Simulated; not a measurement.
# Geometry relaxation, with input and output: C$_{8}$N (part 2 of 2)

Continued. System: C$_{8}$N (slab, 9 atoms in the cell). Method: DFT PBE+D3(BJ), scalar-relativistic, plane waves, PAW, no spin polarisation; cutoff 420 eV, 12×12×1 k-mesh, Gaussian smearing of 0.1 eV. The structure derives from a Materials Project entry. The input holds or restrains some coordinates. It belongs to a series of runs on one base structure; here: N put at a bridge C-C site.

Geometry of the input (Å; fractional positions):
```
2.4655  0.0000  0.0000
-1.2328  2.1341  0.0000
0.0000  0.0000  29.1985
C  0.0833  0.1666  0.2911
C  0.4167  0.8334  0.2911
C  0.5833  0.1666  0.4075
C  0.9167  0.8334  0.4075
C  0.0833  0.1666  0.5240
C  0.4167  0.8334  0.5240
C  0.5833  0.1666  0.6404
C  0.9167  0.8334  0.6404
N  0.7500  1.0000  0.6849
```

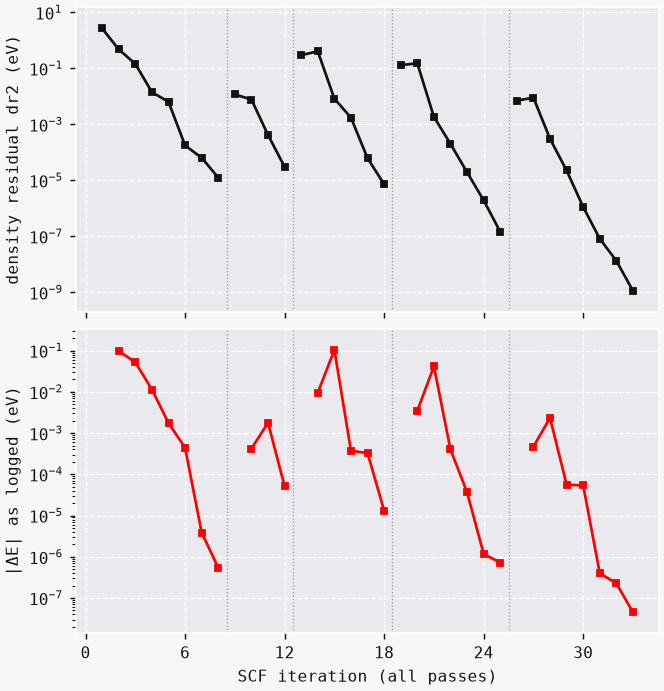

Figure 1. Convergence of the self-consistent field: density residual dr2 and size of the energy change against the SCF iteration. The dotted lines part the SCF passes of the relaxation: geometry steps, rejected trials and re-solves on a re-selected basis. The 5 passes take 4 to 8 iterations each, 33 in all.

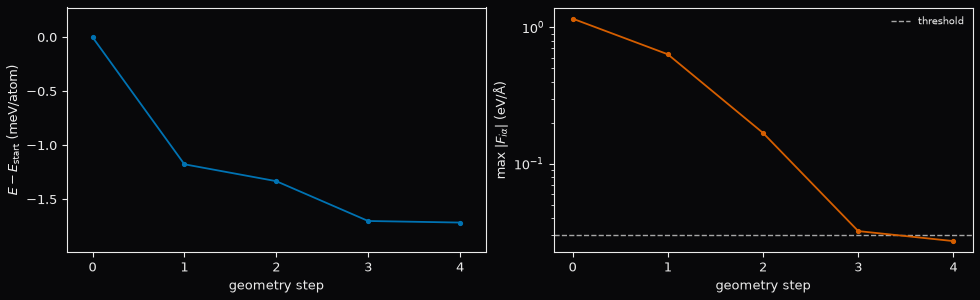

Figure 2. Progress of the restrained relaxation, step by step (the first geometry is step 0 here and step 1 in the log).

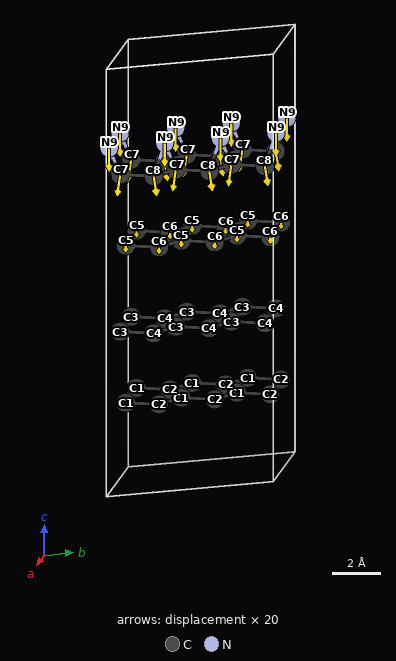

Figure 3. The starting structure with the displacements as yellow arrows, magnified 20 times (ball-and-stick view of the 2 × 3 repeat of the cell, with the vacuum cut short, seen slightly off an axis). The energy falls by 1.7 meV per atom in 4 geometry steps. The largest force component goes from 1.2 to 0.027 eV/Å. The atom that moves furthest is N9 (0.056 Å). Largest moves by element: N 0.056 Å, C 0.051 Å. The cell doesn't change. Distances before and after: C7–C8 1.423 → 1.401 Å, C7–N9 1.482 → 1.471 Å. (Atoms are counted from 1 in the order of the input.)

```
WARN: The output density's exchange-correlation potential varies sharply where the density is thin. Do not read a vacuum level from v_tot or v_xc, or from such a field of the output density. On a cell that repeats whose density bears no net charge and no dipole along the vacuum's axis use v_es (v_loc + v_h of the components); under efield.dipole_correction with no amplitude use v_es + v_field, which holds any external_charges[].barrier, or the levels of the report's work_function block, which leave it out; under a non-zero efield.amplitude the vacuum is tilted and has no level; on a cell that repeats and bears such a dipole with no correction it is tilted too, and efield.dipole_correction with no amplitude gives each side of its ramp a level where efield: is served; in a cell that repeats whose density bears a net charge (total_charge, or a fill off its count) it is curved and has none; of a slab under crystal.periodic whose density bears no net charge use v_es, which has a level on each side, short of where the two are joined; of another it falls or rises all the way out and has none; of a slab beside external_charges read slab_vacuum_level instead, which it has where they leave it neutral. The grid or the basis barely resolves most such structure, and the values can differ between equally converged runs; as a rule a tighter scf.convergence.dr2_threshold does not remove it. Where the density itself ripples (under the LDA too) a higher basis.ecutwfc lessens it. The files hold the spikes' plane waves up to the density's cutoff. Files: v_tot_of_output_density and the like, and their columns of v_z.tsv (output.write_potential); v_xc_of_output_density and the like, and their columns of v_comp_z.tsv (output.write_potential_components). Measured: with its Gaussian average of σ = 0.25 Å subtracted twice, the exchange-correlation potential is over 0.1 eV at 48 of the grid points where the equally averaged density (valence and model cores) is under 1e-3 e/Å³, and 0.157 eV at the most among them, at an averaged density of 4.6e-8 e/Å³. The input density's (outcome.potential() and, of a run that writes arrays, v_tot and v_xc) is over 0.1 eV, so measured, at 58 points of its own thin density, 0.127 eV at the most. See output.write_potential in the manual, Limitations
SCF converged after 8 iterations
Free energy (F): -2388.167715 eV
Harris-Foulkes:  -2388.167715 eV  (|F-HF|=1.86e-8)
Internal energy: -2388.161913 eV  (E = F + TS)
E sigma→0 (E₀):  -2388.164814 eV
Entropy (-TS):   -0.005802 eV (-0.645 meV/atom)
Fermi energy:    0.391515 eV
Dipole field:    D = -0.130020 V/Å  (p = -0.110394 e·Å, saw-weighted, corrected)
Work function:   Φ+ = 8.0733 eV   Φ− = 4.2769 eV
Levels:          The Fermi level and band energies are counted from a zero that moves with the ramp; work functions are not
--- Per-component energies (eV) ---
  E_band       = -320.278575
  E_kinetic    = 864.480314
  E_local      = -31242.373098  (includes V_loc(G=0)·N_el)
  E_nonlocal   = 266.822217
  E_hartree    = 15208.526934
  E_xc         = -445.758461
  E_vxc        = -554.033451  (∫ρ·V_xc dr)
  E_paw        = -921.608265  (= ΣΔE_a)
  E_vpaw       = -73.170462  (= ΣTr[D̂ρ^β])
  E_aug_tail   = 0.000143  (compensation charges beyond the density's cutoff)
  E_efield     = 0.007177  (sawtooth field / dipole correction)
  E_vefield    = 0.940987  (∫n·V_field dr)
  E_ewald      = 13882.956660
  E_disp       = -1.215534  (pairwise vdW)
  E_smearing   = -0.005802  (= −TS)
  E_closure    = -0.000000  (closes the sum)
  Σ components = -2388.167715   (vs F -2388.167715, Δ=0.00e0)
--- Forces (eV/Å), atoms counted from 1 ---
  atom   1  C      0.00304070    -0.00268155     0.00010138
  atom   2  C     -0.00304070     0.00268155     0.00010138
  atom   3  C      0.00221082     0.00275820    -0.00057065
  atom   4  C     -0.00221082    -0.00275820    -0.00057065
  atom   5  C      0.00186704     0.00165986    -0.00013955
  atom   6  C     -0.00186704    -0.00165986    -0.00013955
  atom   7  C     -0.02709434     0.01414137    -0.00851860
  atom   8  C      0.02709434    -0.01414137    -0.00851860
  atom   9  N      0.00000000     0.00000000     0.01825149
  max |Σ_I F_I| component: 3.37e-6 eV/Å
--- Band table (eV; the first three rows and the last of 74) ---
  k-point 0: bands = ["-22.8258", "-19.2444", "-19.1482", "-19.0425", "-13.5796", "-7.8800", "-7.2802", "-6.5834", "-5.7214", "-3.9130", "-2.8466", "-2.6796", "-2.6714", "-2.6493", "-2.6402", "-2.6331", "-2.6304", "-0.0449", "1.4173", "3.9593", "4.8454", "5.4478", "6.2702", "7.4444", "8.0955", "8.6706", "8.7078", "8.7165"]
  k-point 1: bands = ["-22.6719", "-19.0793", "-18.9841", "-18.8793", "-13.4455", "-7.6806", "-7.0845", "-6.3931", "-5.8787", "-4.1849", "-3.4849", "-3.3293", "-3.2940", "-3.2799", "-3.0150", "-2.9894", "-2.9722", "-0.0226", "1.4386", "4.1797", "5.0115", "5.6600", "6.4436", "7.6430", "8.2987", "8.7633", "8.7930", "8.8137"]
  k-point 2: bands = ["-22.2170", "-18.5858", "-18.4933", "-18.3915", "-13.0710", "-7.0877", "-6.8451", "-6.5030", "-5.8232", "-4.9752", "-4.9381", "-4.9259", "-4.9124", "-4.0107", "-3.8126", "-3.7858", "-3.7666", "-0.2957", "1.1417", "4.8391", "5.5022", "6.2975", "6.9773", "8.2205", "8.6350", "8.7305", "8.7947", "8.9708"]
  k-point 73: bands = ["-18.6738", "-15.0576", "-13.9271", "-13.8959", "-13.8823", "-12.8885", "-12.8525", "-12.8432", "-8.3740", "-7.1561", "-6.1296", "-6.0627", "-6.0313", "-6.0226", "-2.1001", "-2.0358", "-1.9847", "-1.1507", "1.9837", "2.1317", "2.1376", "2.4582", "4.2877", "6.5830", "7.7462", "7.7809", "7.7963", "11.3515"]
--- Relaxed structure (5 steps of the walk, 5 accepted, 0 SCFs on fresh bases) ---
  F+E_penalty+E_count = -2388.16771453 eV   max|allowed force component| = 2.709e-2 eV/Å
  atoms:
    - { symbol: C, position: [0.08331017934999999, 0.16662035869999997, 0.29111067469999996] }
    - { symbol: C, position: [0.41668982064999993, 0.8333796412999999, 0.29111067469999996] }
    - { symbol: C, position: [0.5833101794, 0.16662035869999997, 0.40753895739999996] }
    - { symbol: C, position: [0.9166898205999999, 0.8333796412999999, 0.40753895739999996] }
    - { symbol: C, position: [0.08341935070832558, 0.16672427559387096, 0.5233517448089676] }
    - { symbol: C, position: [0.4165806492916743, 0.8332757244061288, 0.5233517448089676] }
    - { symbol: C, position: [0.5859059855426288, 0.16399135946861723, 0.6386940085993478] }
    - { symbol: C, position: [0.9140940144573713, 0.8360086405313827, 0.6386940085993478] }
    - { symbol: N, position: [0.75, 0.9999999999999999, 0.6830008559566876] }
```

Trajectory as extended XYZ (Å, eV, eV/Å), 5 frames, from step=1 to step=5:
```
9
Lattice="2.4655 0.0000 0.0000 -1.2328 2.1341 0.0000 0.0000 0.0000 29.1985" Properties=species:S:1:pos:R:3:forces:R:3 step=1 energy=-2388.15228
C     0.0000    0.3556    8.5000    0.0026  -0.0033   0.0000
C     0.0000    1.7786    8.5000   -0.0026   0.0033   0.0000
C     1.2328    0.3556   11.8995    0.0019   0.0036   0.0024
C     1.2328    1.7786   11.8995   -0.0019  -0.0036   0.0024
C     0.0000    0.3556   15.2990    0.0158   0.0231   0.0009
C     0.0000    1.7786   15.2990   -0.0158  -0.0231   0.0009
C     1.2328    0.3556   18.6985    1.1583  -0.6753   0.0820
C     1.2328    1.7786   18.6985   -1.1583   0.6753   0.0820
N     0.6164    2.1341   19.9985    0.0000   0.0000  -0.1700
9
Lattice="2.4655 0.0000 0.0000 -1.2328 2.1341 0.0000 0.0000 0.0000 29.1985" Properties=species:S:1:pos:R:3:forces:R:3 step=2 energy=-2388.16286
C     0.0000    0.3556    8.5000    0.0028  -0.0035   0.0006
C     0.0000    1.7786    8.5000   -0.0028   0.0035   0.0006
C     1.2328    0.3556   11.8995    0.0021   0.0045   0.0071
C     1.2328    1.7786   11.8995   -0.0021  -0.0045   0.0071
C     0.0001    0.3557   15.3076    0.0105   0.0144  -0.0058
C    -0.0001    1.7785   15.3076   -0.0105  -0.0144  -0.0058
C     1.2371    0.3530   18.6786    0.6344  -0.3698   0.0786
C     1.2284    1.7811   18.6786   -0.6344   0.3698   0.0786
N     0.6164    2.1341   19.9785    0.0000   0.0000  -0.1603
9
Lattice="2.4655 0.0000 0.0000 -1.2328 2.1341 0.0000 0.0000 0.0000 29.1985" Properties=species:S:1:pos:R:3:forces:R:3 step=3 energy=-2388.16427
C     0.0000    0.3556    8.5000    0.0025  -0.0042   0.0001
C     0.0000    1.7786    8.5000   -0.0025   0.0042   0.0001
C     1.2328    0.3556   11.8995    0.0018   0.0029  -0.0205
C     1.2328    1.7786   11.8995   -0.0018  -0.0029  -0.0205
C     0.0002    0.3559   15.1859   -0.0105  -0.0067   0.0326
C    -0.0002    1.7783   15.1859    0.0105   0.0067   0.0326
C     1.2435    0.3493   18.6518   -0.1682   0.0981   0.0264
C     1.2220    1.7848   18.6518    0.1682  -0.0981   0.0264
N     0.6164    2.1341   19.9490    0.0000   0.0000  -0.0770
9
Lattice="2.4655 0.0000 0.0000 -1.2328 2.1341 0.0000 0.0000 0.0000 29.1985" Properties=species:S:1:pos:R:3:forces:R:3 step=4 energy=-2388.16758
C     0.0000    0.3556    8.5000    0.0028  -0.0031   0.0002
C     0.0000    1.7786    8.5000   -0.0028   0.0031   0.0002
C     1.2328    0.3556   11.8995    0.0021   0.0030  -0.0033
C     1.2328    1.7786   11.8995   -0.0021  -0.0030  -0.0033
C     0.0001    0.3558   15.2647    0.0029   0.0034   0.0064
C    -0.0001    1.7784   15.2647   -0.0029  -0.0034   0.0064
C     1.2422    0.3501   18.6573   -0.0023  -0.0022  -0.0192
C     1.2233    1.7840   18.6573    0.0023   0.0022  -0.0192
N     0.6164    2.1341   19.9504    0.0000   0.0000   0.0321
9
Lattice="2.4655 0.0000 0.0000 -1.2328 2.1341 0.0000 0.0000 0.0000 29.1985" Properties=species:S:1:pos:R:3:forces:R:3 step=5 energy=-2388.16772
C     0.0000    0.3556    8.5000    0.0030  -0.0027   0.0001
C     0.0000    1.7786    8.5000   -0.0030   0.0027   0.0001
C     1.2328    0.3556   11.8995    0.0022   0.0028  -0.0006
C     1.2328    1.7786   11.8995   -0.0022  -0.0028  -0.0006
C     0.0001    0.3558   15.2811    0.0019   0.0017  -0.0001
C    -0.0001    1.7783   15.2811   -0.0019  -0.0017  -0.0001
C     1.2424    0.3500   18.6489   -0.0271   0.0141  -0.0085
C     1.2231    1.7842   18.6489    0.0271  -0.0141  -0.0085
N     0.6164    2.1341   19.9426    0.0000   0.0000   0.0183
```

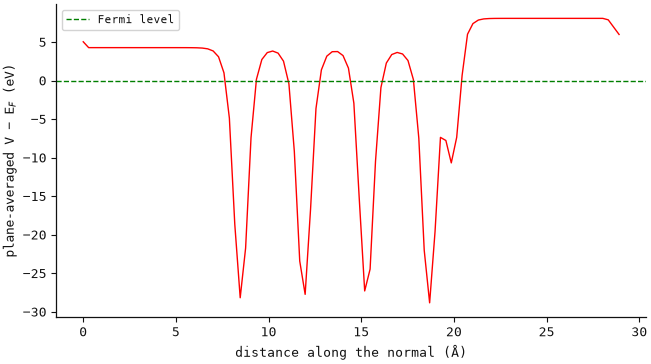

Figure 4. Plane average of the electrostatic potential energy of an electron across the cell, from the Fermi level. The vacuum level lies 8.07 eV above the Fermi level on the upper side and 4.28 eV on the lower.

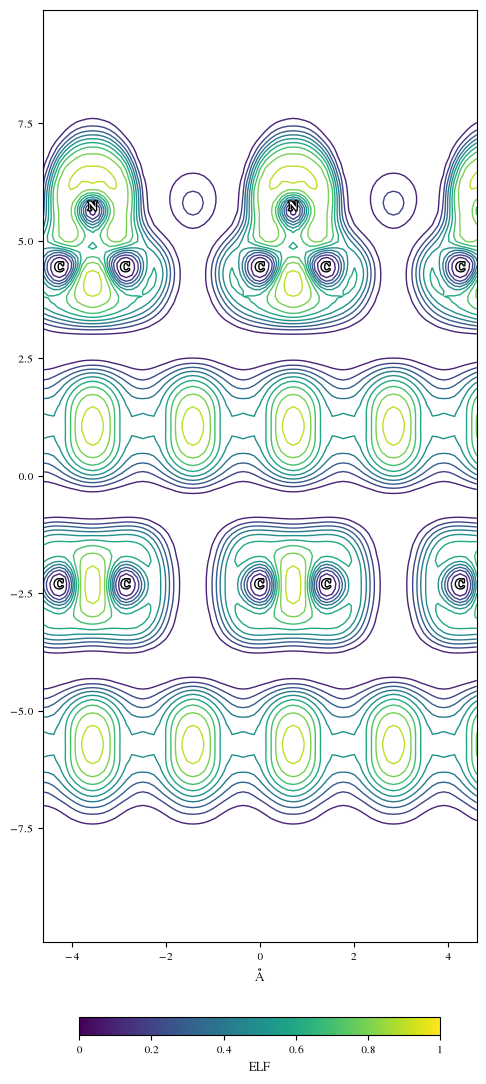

Figure 5. ELF on the (110) plane of the calculation cell, a cut from vacuum to vacuum. The section cuts through C and N sites. In a PAW calculation such maps are meaningful between the atoms, not at the nuclei.

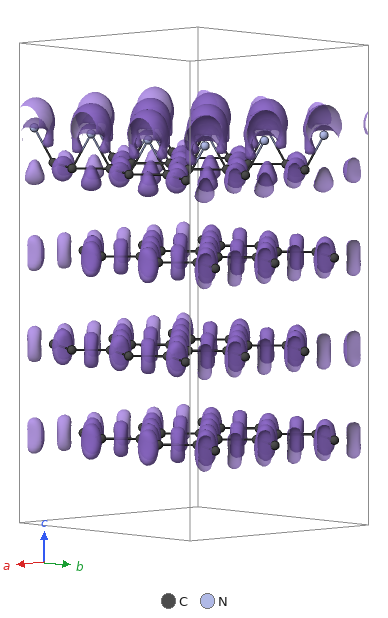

Figure 6. Isosurface of the ELF at 0.8 (purple), seen at an oblique angle. Core shells and regions of very low density are left out. Sticks mark near contacts. Values along some short contacts: C–C (1.40 Å): the ELF peaks at about 0.90 between the atoms (localised, shared-pair bonding). C–N (1.47 Å): the ELF peaks at about 0.80 between the atoms (a covalent bond).

Results in brief:

| quantity | value |
| --- | --- |
| outcome | converged under the restraints of the input |
| electrons treated | 37 |
| free energy | −2388.1677 eV |
| work function, top face | 8.07 eV |
| work function, bottom face | 4.28 eV |
| Fermi energy | 0.392 eV |
| gap on the k-point mesh | none (metallic) |
| final volume | 153.64 Å³ |
| work function (upper face) | 8.07 eV |
| largest force (length of the vector) at the end, held atoms and coordinates included | 0.032 eV/Å |
| wall time | 3.1 min (CPU time 6.1 min) |
| peak memory | 0.59 GiB |

Remarks:

The program warns: the exchange-correlation potential is rough where the density is thin. The cell holds an odd number of electrons but the run has no spin polarisation.

Hardware: 2 threads of Intel Xeon at 2.5 GHz (Skylake/Cascade Lake). The host was shared with other jobs. The program was a development build.
